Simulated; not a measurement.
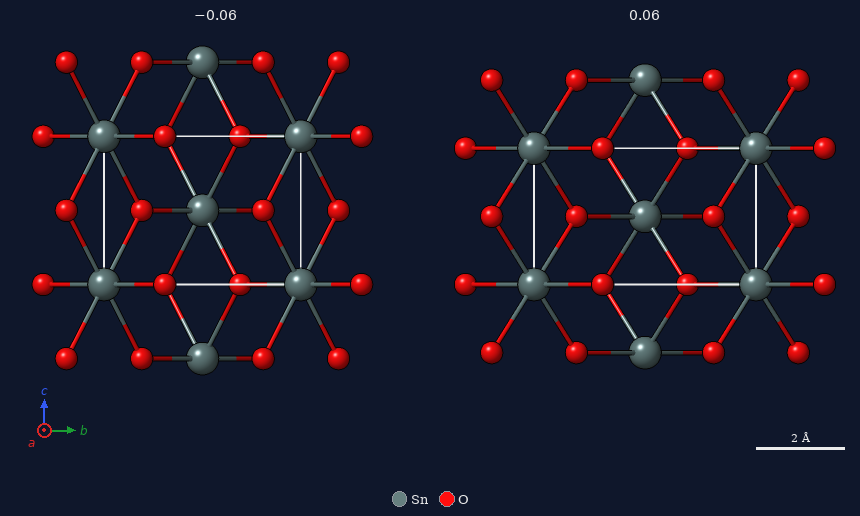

Crystalline SnO2 (set up in P4_2/mnm), under biaxial strain in the a–b plane (c and atoms relaxed), with energies (extrapolated to zero smearing) counted from the relaxed crystal, which is the row at zero. The picture shows the first and the last member. Style: ball-and-stick. Shown: the cell of the calculation, along the a axis.

Computed with an electronic-structure code: DFT r2SCAN, scalar-relativistic, plane waves, PAW. Set-up: plane-wave cutoff 500 eV; k-point mesh 6 × 6 × 8; occupations gaussian; smearing width 0.02 eV; no spin polarisation; force threshold 0.008 eV/Å.

```tsv
strain	energy (meV/atom)	a (Å)	c (Å)	band gap (eV)
−0.06	97.13	4.474	3.369	2.41
−0.04	41.95	4.570	3.305	2.20
−0.02	10.15	4.665	3.249	1.98
0.0	0.00	4.760	3.201	1.77
0.02	?	?	?	?
0.04	35.29	4.950	3.126	1.42
0.06	74.60	5.046	3.097	1.32
```

Estimate the missing row from the others, and compare with the calculation.

A parabola through three neighbouring rows (0.0, 0.04, 0.06) gives, with Lagrange weights, (0.3333)(0.00) + (1.0000)(35.29) + (−0.3333)(74.60) = 10.43 meV/atom. The calculation gives 9.31 meV/atom (a = 4.855 Å, c = 3.160 Å). The estimate is 1.12 meV/atom too high. For the gap a parabola through the rows 0.0, 0.04, 0.06 gives 1.57 eV, and the calculation 1.58 eV (semilocal gaps, lower than measured ones as a rule). From the first member to the last: O–Sn 1.954 → 2.205 Å, O–Sn 2.074 → 2.063 Å.

The whole series:

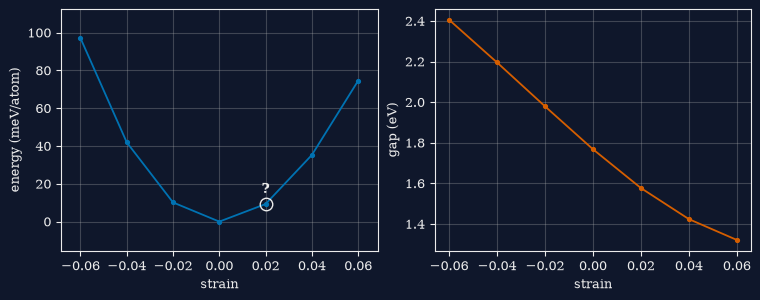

Whether another phase lies lower wasn't checked.

Wall-clock times with 6 atoms in the input, where recorded: r2SCAN single point, 6.5 s on one thread of Intel Xeon 6975P-C (Granite Rapids); r2SCAN cell relaxation (6 runs), 1.7 to 2.4 min each on one thread of Intel Xeon at 2.5 GHz (Skylake/Cascade Lake). The times give a sense of scale, and aren't a controlled comparison. The hosts were shared with other jobs. The program was a development build.
